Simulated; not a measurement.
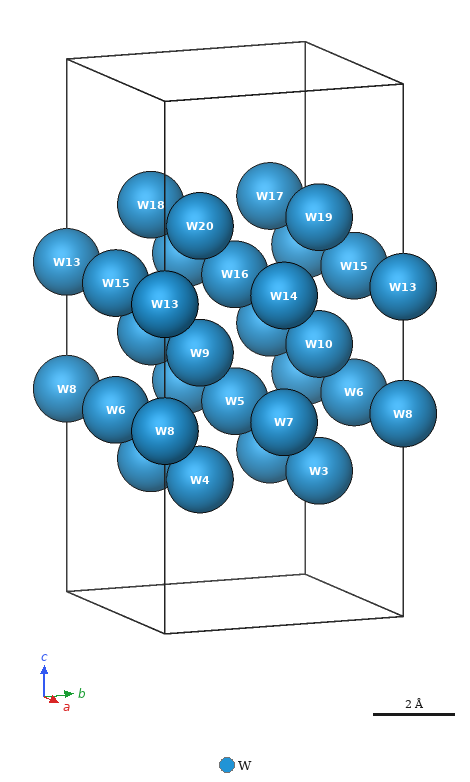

Fig. 1: The input geometry (spheres-only view of the cell of the calculation, with the vacuum cut short, seen slightly off an axis; atoms are numbered from 1 in the order of the input). An atom can appear more than once, as a periodic image.

Geometry relaxation of W (part 1 of 3)

The run: geometry relaxation of W (slab, 20 atoms in the cell). Method and program: DFT PBE, scalar-relativistic, plane waves, PAW, no spin polarisation.

The structure derives from an entry of the Crystallography Open Database. The input holds or restrains some coordinates. It belongs to a series of runs on one base structure; here: clean slab, lower planes held. Figures and captions count atoms from 1; the log counts them from 0 in places.

## Input file
```yaml
crystal:
  lattice:
    - [6.3671172895, 0.0, 0.0]
    - [0.0, 6.3671172895, 0.0]
    - [0.0, 0.0, 22.3671172895]
  atoms:
    - { symbol: W, position: [0.25, 0.75, 0.3576679058] }
    - { symbol: W, position: [0.25, 0.25, 0.3576679058] }
    - { symbol: W, position: [0.75, 0.75, 0.3576679058] }
    - { symbol: W, position: [0.75, 0.25, 0.3576679058] }
    - { symbol: W, position: [0.5, 0.5, 0.4288339529] }
    - { symbol: W, position: [0.5, 0.0, 0.4288339529] }
    - { symbol: W, position: [0.0, 0.5, 0.4288339529] }
    - { symbol: W, position: [0.0, 0.0, 0.4288339529] }
    - { symbol: W, position: [0.75, 0.25, 0.5] }
    - { symbol: W, position: [0.75, 0.75, 0.5] }
    - { symbol: W, position: [0.25, 0.25, 0.5] }
    - { symbol: W, position: [0.25, 0.75, 0.5] }
    - { symbol: W, position: [0.0, 0.0, 0.5711660471] }
    - { symbol: W, position: [0.0, 0.5, 0.5711660471] }
    - { symbol: W, position: [0.5, 0.0, 0.5711660471] }
    - { symbol: W, position: [0.5, 0.5, 0.5711660471] }
    - { symbol: W, position: [0.25, 0.75, 0.6423320942] }
    - { symbol: W, position: [0.25, 0.25, 0.6423320942] }
    - { symbol: W, position: [0.75, 0.75, 0.6423320942] }
    - { symbol: W, position: [0.75, 0.25, 0.6423320942] }
basis:
  ecutwfc: 420
kpoints:
  mp_grid: { grid: [3, 3, 1] }
hamiltonian:
  xc: pbe
scf:
  occupations: { method: gaussian, width: 0.1 }
output:
  forces: true
  eigenvalues: true
  write_density: true
  write_potential: true
  elf: true
  volumetric_format: npy
relax:
  adjacent_minimum: "off"
  f_tol: 0.03
  max_steps: 70
  constraints: [{ sites: [0, 1, 2, 3, 4, 5, 6, 7] }]
efield:
  axis: 3
  dipole_correction: true
  ramp_width: 0.04
```

Launched with:
```bash
dft run input.yaml --threads 4 --pin off --max-ram 10240MiB --backend cpu --events-out ev --progress --plain --runs-dir out
```

## The program's output
```
Engine: dft, x86_64-unknown-linux-gnu
Pseudopotentials: kind: paw
Pseudopotential: W, paw, valence charge 14, recommended cutoff 420 eV (normal), W.paw
Functional definition: PBE
  parameter kappa = 0.804
  parameter beta = 0.06672455060314922
  exchange = pbe_x(kappa = kappa, mu = beta*pi^2/3)
  correlation = pbe_c(beta = beta)
Crystal: 20 atoms, lattice volume = 906.767 Å³
Basis set: ecut = 420 eV, 17719 PW (Γ), exchange–correlation on 90×90×300 points (8 copies of the dense FFT grid, shifted against one another)
Bands: 168, of which v1, the nominal top of the filled ones, is band 140 counted from 1 (139 counted from 0)
Symmetry: 32 space group operations
k-points: 3 of 9
Non-local potential: W, projectors of the file, l = 0: 3, l = 1: 2, l = 2: 2, l = 3: 1
PAW form: soft (Blöchl's): semilocal exchange-correlation on the pseudo side does not see the compensation charge
PAW one-centre angular grid: W, 590 points (default); XC on 64 Gauss nodes
Initial density: superposition of atomic densities (neutral atoms: chi_scale 0, normalization atom), corrected by the library's trained network
Initial wavefunctions: pseudopotential atomic-orbital guess
Functional: x = pbe(κ = 0.804, μ = 0.2195149727645171), c = pbe(β = 0.06672455060314922)
SCF iter   1: F=—  HF=-207674.661197 eV  |F-HF|=—  |Δ(HF+E_count)|=         —  Δρ=6.55e-3  dr2=1.10e0  ethr=1.77e-3  p=0.000 e·Å  D=1.53e-13 V/Å  ΔV_dip=-0.00 eV  dr2_dipole=2.96e-10  V_vac-E_F(+/−)=4.30/4.30 eV  ⟨swp⟩=11.3  Hψ=2548  notcnv=0
efield: sawtooth ramp at fractional position 0.9800 (placed from the atoms, in the widest stretch of the axis that holds none; the zero of the levels goes with the place), width 0.0400; the density the first Hamiltonian is built on has a dipole p = 0.000 e·Å; the dipole correction subtracts the counter field D = 1.53e-13 V/Å, which shifts the + side's vacuum level by -0.00 eV against the − side's; the planar-averaged density in the ramp window peaks in size at 2.7e-5 e/Å³
preconditioner: auto → LDOS  [metal: Δε(μ)=0.053 eV  Ē_g=4.087 eV  σ=0.100 eV  W_gap=0.29  n_scr=178 (ndim 8)  ℏωp=13.5 eV  f_vac=0.544  D(μ)=24.14/eV (n_scr^D=146)  β→1.0]
SCF iter   2: F=—  HF=-207674.628665 eV  |F-HF|=—  |Δ(HF+E_count)|=   3.25e-2  Δρ=5.49e-3  dr2=7.62e-1  ethr=3.93e-4  p=-0.000 e·Å  D=-2.27e-6 V/Å  ΔV_dip=0.00 eV  dr2_dipole=1.57e-11  V_vac-E_F(+/−)=4.18/4.18 eV  ⟨swp⟩=2.7  Hψ=802  notcnv=0  defer=48
SCF iter   3: F=—  HF=-207674.549072 eV  |F-HF|=—  |Δ(HF+E_count)|=   7.96e-2  Δρ=1.37e-3  dr2=5.21e-2  ethr=2.72e-4  p=-0.000 e·Å  D=-2.36e-6 V/Å  ΔV_dip=0.00 eV  dr2_dipole=2.43e-10  V_vac-E_F(+/−)=4.20/4.20 eV  ⟨swp⟩=2.0  Hψ=665  notcnv=0  defer=48
SCF iter   4: F=—  HF=-207674.546138 eV  |F-HF|=—  |Δ(HF+E_count)|=   2.93e-3  Δρ=3.21e-4  dr2=2.15e-3  ethr=1.86e-5  p=-0.000 e·Å  D=-1.57e-6 V/Å  ΔV_dip=0.00 eV  dr2_dipole=8.00e-11  V_vac-E_F(+/−)=4.18/4.18 eV  ⟨swp⟩=2.3  Hψ=667  notcnv=0  defer=48
SCF iter   5: F=—  HF=-207674.545395 eV  |F-HF|=—  |Δ(HF+E_count)|=   7.43e-4  Δρ=9.71e-5  dr2=1.07e-4  ethr=7.68e-7  p=-0.000 e·Å  D=-9.69e-7 V/Å  ΔV_dip=0.00 eV  dr2_dipole=5.68e-11  V_vac-E_F(+/−)=4.17/4.17 eV  ⟨swp⟩=2.7  Hψ=726  notcnv=0  defer=30
SCF iter   6: F=-207674.545471 eV  HF=-207674.545466 eV  |F-HF|=5.31e-6  |Δ(HF+E_count)|=   7.08e-5  Δρ=2.84e-5  dr2=1.03e-5  ethr=8.04e-9  p=-0.000 e·Å  D=-4.24e-7 V/Å  ΔV_dip=0.00 eV  dr2_dipole=7.41e-13  V_vac-E_F(+/−)=4.16/4.16 eV  ⟨swp⟩=84.0  Hψ=6324  notcnv=0
SCF 1 converged in 6 iterations: F = -207674.545471 eV  dr2 = 1.03e-5
  greatest PAW one-centre occupation: 1.000 electrons in one spin orbital (limit 2), on the W atom at site 3 (counted from 0), in its partial waves of l = 0
relax step   1: F+E_penalty+E_count = -207674.54547147 eV  Δ(F+E_penalty+E_count) = +0.000e0 eV  max|allowed force component| = 1.605e0 eV/Å  Δτ_max = 0.0000 Å  (6 SCF iters, dr2 threshold 2.25e-5 eV, accepted)
Initial density: handed on by an earlier stage of this run
Initial wavefunctions: those handed on with the density
SCF iter   1: F=—  HF=-207675.243643 eV  |F-HF|=—  |Δ(HF+E_count)|=         —  Δρ=1.32e-2  dr2=1.92e1  ethr=3.10e-3  p=-0.000 e·Å  D=-4.40e-7 V/Å  ΔV_dip=0.00 eV  dr2_dipole=6.90e0  V_vac-E_F(+/−)=4.26/4.26 eV  ⟨swp⟩=6.7  Hψ=1279  notcnv=0  defer=19
efield: sawtooth ramp at fractional position 0.9800 (handed on by an earlier solve), width 0.0400; the density the first Hamiltonian is built on has a dipole p = -0.000 e·Å; the dipole correction subtracts the counter field D = -4.40e-7 V/Å, which shifts the + side's vacuum level by +0.00 eV against the − side's; the planar-averaged density in the ramp window peaks in size at 1.2e-6 e/Å³
preconditioner: auto → LDOS  [metal: Δε(μ)=0.060 eV  Ē_g=4.245 eV  σ=0.100 eV  W_gap=0.33  n_scr=178 (ndim 8)  ℏωp=13.5 eV  f_vac=0.553  D(μ)=24.28/eV (n_scr^D=154)  β→1.0]
SCF iter   2: F=—  HF=-207674.932082 eV  |F-HF|=—  |Δ(HF+E_count)|=   3.12e-1  Δρ=6.08e-3  dr2=2.38e0  ethr=3.10e-3  p=0.025 e·Å  D=5.09e-3 V/Å  ΔV_dip=-0.11 eV  dr2_dipole=3.61e-1  V_vac-E_F(+/−)=4.01/4.12 eV  ⟨swp⟩=2.0  Hψ=699  notcnv=0  defer=49
SCF iter   3: F=—  HF=-207674.832295 eV  |F-HF|=—  |Δ(HF+E_count)|=   9.98e-2  Δρ=3.23e-3  dr2=3.74e-1  ethr=8.51e-4  p=0.009 e·Å  D=1.74e-3 V/Å  ΔV_dip=-0.04 eV  dr2_dipole=6.02e-3  V_vac-E_F(+/−)=4.16/4.20 eV  ⟨swp⟩=3.3  Hψ=666  notcnv=0  defer=53
SCF iter   4: F=—  HF=-207674.794059 eV  |F-HF|=—  |Δ(HF+E_count)|=   3.82e-2  Δρ=6.69e-4  dr2=1.42e-2  ethr=1.34e-4  p=0.017 e·Å  D=3.36e-3 V/Å  ΔV_dip=-0.08 eV  dr2_dipole=3.91e-4  V_vac-E_F(+/−)=4.12/4.19 eV  ⟨swp⟩=2.7  Hψ=767  notcnv=0  defer=52
SCF iter   5: F=—  HF=-207674.792500 eV  |F-HF|=—  |Δ(HF+E_count)|=   1.56e-3  Δρ=2.42e-4  dr2=1.68e-3  ethr=5.06e-6  p=0.019 e·Å  D=3.78e-3 V/Å  ΔV_dip=-0.08 eV  dr2_dipole=1.99e-5  V_vac-E_F(+/−)=4.11/4.19 eV  ⟨swp⟩=2.7  Hψ=782  notcnv=0  defer=52
SCF iter   6: F=—  HF=-207674.792483 eV  |F-HF|=—  |Δ(HF+E_count)|=   1.67e-5  Δρ=6.64e-5  dr2=1.54e-4  ethr=5.99e-7  p=0.019 e·Å  D=3.84e-3 V/Å  ΔV_dip=-0.09 eV  dr2_dipole=5.29e-5  V_vac-E_F(+/−)=4.11/4.20 eV  ⟨swp⟩=2.0  Hψ=658  notcnv=0  defer=52
SCF iter   7: F=-207674.792484 eV  HF=-207674.792486 eV  |F-HF|=1.88e-6  |Δ(HF+E_count)|=   3.18e-6  Δρ=1.71e-5  dr2=5.57e-6  ethr=3.57e-8  p=0.020 e·Å  D=3.93e-3 V/Å  ΔV_dip=-0.09 eV  dr2_dipole=2.55e-8  V_vac-E_F(+/−)=4.11/4.20 eV  ⟨swp⟩=29.0  Hψ=5865  notcnv=0
SCF 2 converged in 7 iterations: F = -207674.792484 eV  dr2 = 5.57e-6
  greatest PAW one-centre occupation: 1.000 electrons in one spin orbital (limit 2), on the W atom at site 7 (counted from 0), in its partial waves of l = 0
relax step   2: F+E_penalty+E_count = -207674.79248416 eV  Δ(F+E_penalty+E_count) = -2.470e-1 eV  max|allowed force component| = 1.471e0 eV/Å  Δτ_max = 0.1944 Å  (7 SCF iters, dr2 threshold 1.00e-4 eV, accepted)
SCF iter   1: F=—  HF=-207675.580455 eV  |F-HF|=—  |Δ(HF+E_count)|=         —  Δρ=1.28e-2  dr2=1.85e1  ethr=3.10e-3  p=0.020 e·Å  D=3.93e-3 V/Å  ΔV_dip=-0.09 eV  dr2_dipole=7.33e0  V_vac-E_F(+/−)=4.06/4.15 eV  ⟨swp⟩=5.0  Hψ=1186  notcnv=0  defer=13
efield: sawtooth ramp at fractional position 0.9800 (handed on by an earlier solve), width 0.0400; the density the first Hamiltonian is built on has a dipole p = 0.020 e·Å; the dipole correction subtracts the counter field D = 3.93e-3 V/Å, which shifts the + side's vacuum level by -0.09 eV against the − side's; the planar-averaged density in the ramp window peaks in size at 1.1e-6 e/Å³
preconditioner: auto → LDOS  [metal: Δε(μ)=0.042 eV  Ē_g=4.268 eV  σ=0.100 eV  W_gap=0.23  n_scr=178 (ndim 8)  ℏωp=13.5 eV  f_vac=0.555  D(μ)=32.74/eV (n_scr^D=262)  β→1.0]
SCF iter   2: F=—  HF=-207675.224647 eV  |F-HF|=—  |Δ(HF+E_count)|=   3.56e-1  Δρ=4.08e-3  dr2=2.49e0  ethr=3.10e-3  p=0.045 e·Å  D=8.93e-3 V/Å  ΔV_dip=-0.20 eV  dr2_dipole=9.49e-1  V_vac-E_F(+/−)=4.03/4.23 eV  ⟨swp⟩=1.0  Hψ=582  notcnv=0  defer=17
SCF iter   3: F=—  HF=-207675.181963 eV  |F-HF|=—  |Δ(HF+E_count)|=   4.27e-2  Δρ=2.24e-3  dr2=2.03e-1  ethr=8.90e-4  p=0.030 e·Å  D=6.07e-3 V/Å  ΔV_dip=-0.14 eV  dr2_dipole=8.25e-2  V_vac-E_F(+/−)=4.07/4.20 eV  ⟨swp⟩=2.3  Hψ=575  notcnv=0  defer=46
SCF iter   4: F=—  HF=-207675.163053 eV  |F-HF|=—  |Δ(HF+E_count)|=   1.89e-2  Δρ=6.38e-4  dr2=1.52e-2  ethr=7.25e-5  p=0.041 e·Å  D=8.24e-3 V/Å  ΔV_dip=-0.18 eV  dr2_dipole=1.02e-3  V_vac-E_F(+/−)=4.05/4.23 eV  ⟨swp⟩=2.3  Hψ=669  notcnv=0  defer=46
SCF iter   5: F=—  HF=-207675.160892 eV  |F-HF|=—  |Δ(HF+E_count)|=   2.16e-3  Δρ=1.64e-4  dr2=6.17e-4  ethr=5.42e-6  p=0.037 e·Å  D=7.38e-3 V/Å  ΔV_dip=-0.17 eV  dr2_dipole=1.03e-4  V_vac-E_F(+/−)=4.06/4.22 eV  ⟨swp⟩=3.0  Hψ=874  notcnv=0  defer=48
SCF iter   6: F=-207675.160825 eV  HF=-207675.160825 eV  |F-HF|=3.86e-7  |Δ(HF+E_count)|=   6.75e-5  Δρ=3.61e-5  dr2=1.85e-5  ethr=3.57e-8  p=0.037 e·Å  D=7.31e-3 V/Å  ΔV_dip=-0.16 eV  dr2_dipole=1.75e-6  V_vac-E_F(+/−)=4.06/4.22 eV  ⟨swp⟩=27.7  Hψ=6296  notcnv=0
SCF 3 converged in 6 iterations: F = -207675.160825 eV  dr2 = 1.85e-5
relax step   3: F+E_penalty+E_count = -207675.16082460 eV  Δ(F+E_penalty+E_count) = -3.683e-1 eV  max|allowed force component| = 3.753e-1 eV/Å  Δτ_max = 0.1527 Å  (6 SCF iters, dr2 threshold 1.00e-4 eV, accepted)
iter 1 solved again at ethr=1.78e-3 eV; its pass at ethr=3.10e-3 eV (dr2=5.00e0 eV) is discarded
SCF iter   1: F=—  HF=-207675.373418 eV  |F-HF|=—  |Δ(HF+E_count)|=         —  Δρ=8.13e-3  dr2=5.41e0  ethr=1.78e-3  p=0.037 e·Å  D=7.31e-3 V/Å  ΔV_dip=-0.16 eV  dr2_dipole=1.84e0  V_vac-E_F(+/−)=4.08/4.24 eV  ⟨swp⟩=1.3  Hψ=1644  notcnv=0  defer=13
efield: sawtooth ramp at fractional position 0.9800 (handed on by an earlier solve), width 0.0400; the density the first Hamiltonian is built on has a dipole p = 0.037 e·Å; the dipole correction subtracts the counter field D = 7.31e-3 V/Å, which shifts the + side's vacuum level by -0.16 eV against the − side's; the planar-averaged density in the ramp window peaks in size at 1.2e-6 e/Å³
preconditioner: auto → LDOS  [metal: Δε(μ)=0.060 eV  Ē_g=4.162 eV  σ=0.100 eV  W_gap=0.31  n_scr=178 (ndim 8)  ℏωp=13.5 eV  f_vac=0.549  D(μ)=30.40/eV (n_scr^D=244)  β→1.0]
SCF iter   2: F=—  HF=-207675.256069 eV  |F-HF|=—  |Δ(HF+E_count)|=   1.17e-1  Δρ=3.06e-3  dr2=5.18e-1  ethr=1.78e-3  p=0.012 e·Å  D=2.46e-3 V/Å  ΔV_dip=-0.06 eV  dr2_dipole=9.23e-2  V_vac-E_F(+/−)=4.16/4.21 eV  ⟨swp⟩=2.0  Hψ=540  notcnv=0  defer=13
SCF iter   3: F=—  HF=-207675.241021 eV  |F-HF|=—  |Δ(HF+E_count)|=   1.50e-2  Δρ=2.45e-3  dr2=3.15e-1  ethr=1.85e-4  p=0.040 e·Å  D=7.93e-3 V/Å  ΔV_dip=-0.18 eV  dr2_dipole=6.65e-2  V_vac-E_F(+/−)=4.05/4.22 eV  ⟨swp⟩=2.7  Hψ=792  notcnv=0  defer=31
SCF iter   4: F=—  HF=-207675.219965 eV  |F-HF|=—  |Δ(HF+E_count)|=   2.11e-2  Δρ=4.45e-4  dr2=9.28e-3  ethr=1.12e-4  p=0.030 e·Å  D=5.93e-3 V/Å  ΔV_dip=-0.13 eV  dr2_dipole=2.02e-3  V_vac-E_F(+/−)=4.09/4.22 eV  ⟨swp⟩=2.0  Hψ=612  notcnv=0  defer=31
SCF iter   5: F=—  HF=-207675.219464 eV  |F-HF|=—  |Δ(HF+E_count)|=   5.01e-4  Δρ=1.66e-4  dr2=5.51e-4  ethr=3.31e-6  p=0.033 e·Å  D=6.55e-3 V/Å  ΔV_dip=-0.15 eV  dr2_dipole=4.91e-6  V_vac-E_F(+/−)=4.08/4.22 eV  ⟨swp⟩=2.3  Hψ=742  notcnv=0  defer=34
SCF iter   6: F=—  HF=-207675.218943 eV  |F-HF|=—  |Δ(HF+E_count)|=   5.21e-4  Δρ=3.66e-5  dr2=1.78e-5  ethr=1.97e-7  p=0.034 e·Å  D=6.80e-3 V/Å  ΔV_dip=-0.15 eV  dr2_dipole=3.44e-7  V_vac-E_F(+/−)=4.07/4.22 eV  ⟨swp⟩=2.3  Hψ=727  notcnv=0  defer=34
iter 7 did not close the SCF: its close was put off until two iterations running show no level that it waits for move by more than its bar (scf_convergence_deferred on its scf_iter line)
SCF iter   7: F=-207675.218947 eV  HF=-207675.218948 eV  |F-HF|=1.88e-7  |Δ(HF+E_count)|=   4.62e-6  Δρ=1.38e-5  dr2=2.85e-6  ethr=3.27e-9  p=0.034 e·Å  D=6.87e-3 V/Å  ΔV_dip=-0.15 eV  dr2_dipole=6.37e-8  V_vac-E_F(+/−)=4.07/4.22 eV  ⟨swp⟩=24.7  Hψ=5818  notcnv=0
iter 8 did not close the SCF: its close was put off until two iterations running show no level that it waits for move by more than its bar (scf_convergence_deferred on its scf_iter line)
SCF iter   8: F=-207675.218948 eV  HF=-207675.218949 eV  |F-HF|=5.22e-7  |Δ(HF+E_count)|=   1.23e-6  Δρ=3.66e-6  dr2=7.43e-7  ethr=1.02e-9  p=0.035 e·Å  D=6.94e-3 V/Å  ΔV_dip=-0.16 eV  dr2_dipole=1.19e-7  V_vac-E_F(+/−)=4.07/4.22 eV  ⟨swp⟩=12.0  Hψ=4467  notcnv=0
SCF iter   9: F=-207675.218949 eV  HF=-207675.218949 eV  |F-HF|=3.32e-8  |Δ(HF+E_count)|=   2.23e-7  Δρ=1.16e-6  dr2=5.00e-8  ethr=2.65e-10  p=0.035 e·Å  D=6.97e-3 V/Å  ΔV_dip=-0.16 eV  dr2_dipole=2.71e-10  V_vac-E_F(+/−)=4.07/4.22 eV  ⟨swp⟩=10.3  Hψ=3847  notcnv=0
SCF 4 converged in 9 iterations: F = -207675.218949 eV  dr2 = 5.00e-8
relax step   4: F+E_penalty+E_count = -207675.21894901 eV  Δ(F+E_penalty+E_count) = -5.812e-2 eV  max|allowed force component| = 1.368e-1 eV/Å  Δτ_max = 0.0876 Å  (9 SCF iters, dr2 threshold 9.16e-6 eV, accepted)
```

Cost: a run of the PBE relaxation behind this (20 atoms in its input) took 83 s (wall time) on 4 threads of Arm Neoverse V2, with a peak memory of 2 GiB. The host was shared, and the program was a development build.
